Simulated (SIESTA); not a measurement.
## Bi2TeSe2: 7 runs along one coordinate

System: Bi2TeSe2 (R-3m, 5 atoms in the cell).
Method: Kohn-Sham DFT of a periodic cell, PBEsol, PseudoDojo 0.4 standard, converted to PSML, no spin polarisation (SIESTA 5.4.2).

The 7 runs differ only in the geometry, by an even scaling of the cell at fixed fractional positions. The structure derives from an entry of the Crystallography Open Database.

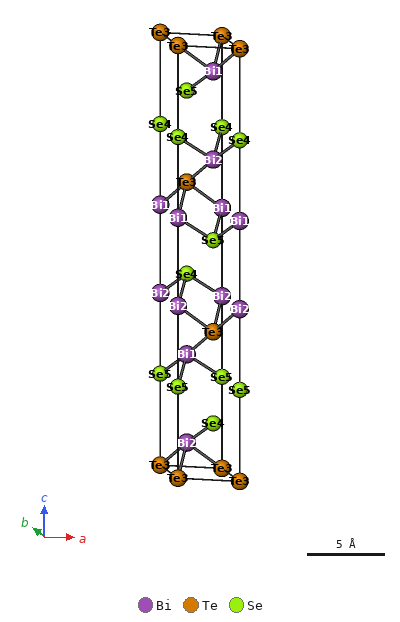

Figure 1. The structure of run 4 (ball-and-stick view of the cell 3 times as large as that of the calculation, set on its symmetry axes, seen slightly off an axis; atoms are numbered from 1 in the order of the input). An atom can appear more than once, as a periodic image.

### Input of run 4
```
SystemName                      Skippenite
SystemLabel                     Bi2TeSe2
NumberOfSpecies                 3
NumberOfAtoms                   5
%block ChemicalSpeciesLabel
  1  83 Bi
  2  52 Te
  3  34 Se
%endblock ChemicalSpeciesLabel

LatticeConstant                 1.0 Ang
%block LatticeVectors
     2.0915000000     1.2075280880     9.7123333333
    -2.0915000000     1.2075280880     9.7123333333
     0.0000000000    -2.4150561760     9.7123333333
%endblock LatticeVectors
AtomicCoordinatesFormat         Fractional
%block AtomicCoordinatesAndAtomicSpecies
     0.6019400000     0.6019400000     0.6019400000  1  Bi
     0.3980600000     0.3980600000     0.3980600000  1  Bi
     0.0000000000     0.0000000000     0.0000000000  2  Te
     0.7884000000     0.7884000000     0.7884000000  3  Se
     0.2116000000     0.2116000000     0.2116000000  3  Se
%endblock AtomicCoordinatesAndAtomicSpecies

%block kgrid.MonkhorstPack
    5   0   0  0.0
    0   5   0  0.0
    0   0   5  0.0
%endblock kgrid.MonkhorstPack
XC.Functional                   GGA
XC.Authors                      PBEsol
PAO.BasisSize                   DZP
PAO.EnergyShift                 0.003 Ry
Mesh.Cutoff                     500 Ry
OccupationFunction              FD
ElectronicTemperature           0.05 eV
MaxSCFIterations                120
SCF.MustConverge                false
SCF.Mixer.Method                Pulay
SCF.Mixer.Weight                0.25
SCF.Mixer.History               8
SCF.DM.Tolerance                5.0e-05
SCF.H.Tolerance                 1.0e-03 eV
WriteForces                     true
Charge.Mulliken                 end
%block PAO.Basis
  Bi 4
  n=6 0 2
    5.772 0.000
  n=6 1 2
    8.065 0.000
  n=5 2 2
    3.889 0.000
  n=6 2 1
    8.065
  Te 4
  n=5 0 2
    5.613 0.000
  n=5 1 2
    7.253 0.000
  n=4 2 2
    3.260 0.000
  n=5 2 1
    7.253
  Se 4
  n=4 0 2
    5.129 0.000
  n=4 1 2
    6.708 0.000
  n=3 2 2
    2.662 0.000
  n=4 2 1
    6.708
%endblock PAO.Basis
```

Command:
```bash
siesta < Bi2TeSe2.fdf > Bi2TeSe2.out 2>&1
```

Run 5 differs from it as follows:
```diff
-     2.0915000000     1.2075280880     9.7123333333
-    -2.0915000000     1.2075280880     9.7123333333
-     0.0000000000    -2.4150561760     9.7123333333
+     2.1053513970     1.2155251958     9.7766552961
+    -2.1053513970     1.2155251958     9.7766552961
+     0.0000000000    -2.4310503916     9.7766552961
```

### Results, with one run withheld

| run | volume per atom (Å³) | free energy per atom, from the lowest run given (meV) | pressure (GPa) | gap on the mesh (eV) |
| --- | --- | --- | --- | --- |
| 1 | 27.669 | 76.25 | 8.30 | 0.40 |
| 2 | 28.257 | 50.28 | 6.44 | 0.42 |
| 3 | 28.846 | 29.75 | 4.78 | 0.43 |
| 4 | 29.435 | 14.97 | 3.29 | 0.44 |
| 5 | 30.023 | ? | ? | ? |
| 6 | 30.612 | 0.60 | 0.72 | 0.46 |
| 7 | 31.201 | 0.00 | −0.37 | 0.47 |

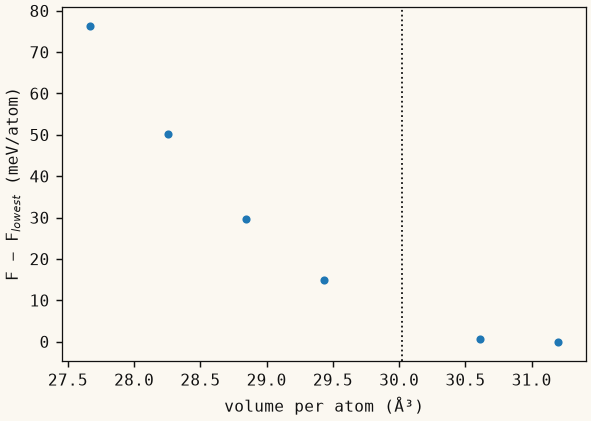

Figure 2. Free energy per atom of the runs given; the dotted line marks run 5.

Estimate the energy of run 5 from the others.

A cubic polynomial in V^(−2/3) (the Birch–Murnaghan form), fitted to the 6 runs given, misses them by at most 0.15 meV per atom. With x = V^(−2/3) − 0.10523 Å⁻², it reads F = 18.08 + 9498.4 x + 1.1982e+06 x² − 7.7998e+06 x³ (meV per atom). At run 5 it gives 5.39 meV per atom, and the run itself gives 5.44. The slope of the fit gives a pressure −dF/dV of 1.97 GPa there, and the run prints 1.94 GPa. The fit has its minimum at 30.966 Å³ per atom, where V d²F/dV² gives 60.9 GPa. Cell shape and fractional positions are held, so this is the stiffness under even scaling; the relaxed bulk modulus wasn't computed and can be far lower in a crystal of layers, chains or molecules like this one. The gap on the mesh goes, without turning, from 0.40 eV in run 1 to 0.47 eV in run 7; run 5 has 0.45 eV. These are gaps of this functional on this mesh, which can miss the band edges; they aren't the measured gap.

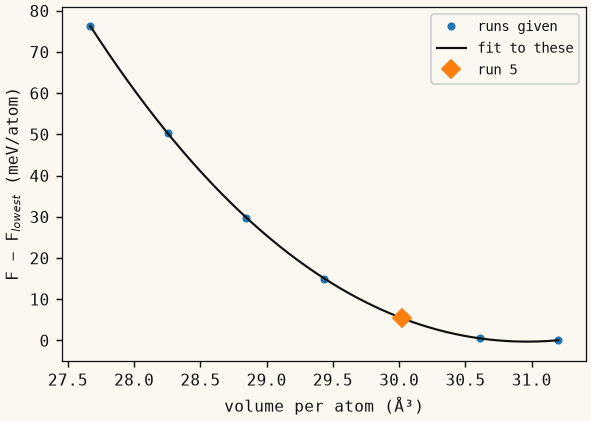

Figure 3. The fit and the withheld run.

### Some lines of the output (run 5)
```
[...]
outcell: Cell volume (Ang**3)        :    150.1171
stepf: Fermi-Dirac step function
siesta: Etot    =    -13892.819623
siesta: FreeEng =    -13892.819624
        iscf     Eharris(eV)        E_KS(eV)     FreeEng(eV)     dDmax    Ef(eV) dHmax(eV)
siesta: E_KS(eV) =           -13897.2550
siesta: E_KS - E_eggbox =    -13897.2550
siesta: Etot    =    -13897.255008
siesta: FreeEng =    -13897.255122
siesta:         Fermi =      -4.313119
siesta: Cell volume =        150.117081 Ang**3
    Orbital volume contribution        =           4.649238 eV
```

Notes: Points of doubt noted for this run: mulliken charges of long orbitals. Spin–orbit coupling is left out, which matters for Bi. With a small basis of atomic orbitals these values can differ much from converged plane-wave results.

Run times: 7 timed runs behind this (PBEsol single point; inputs of 5 atoms) took 3.9 to 5.2 min of wall time each (median 4.9 min), on one thread of AMD EPYC 9R45 (Zen 5). Launch command of the longest: `siesta Bi2TeSe2.fdf > Bi2TeSe2.out 2>&1`. The hosts were shared with other jobs, which can slow a run.
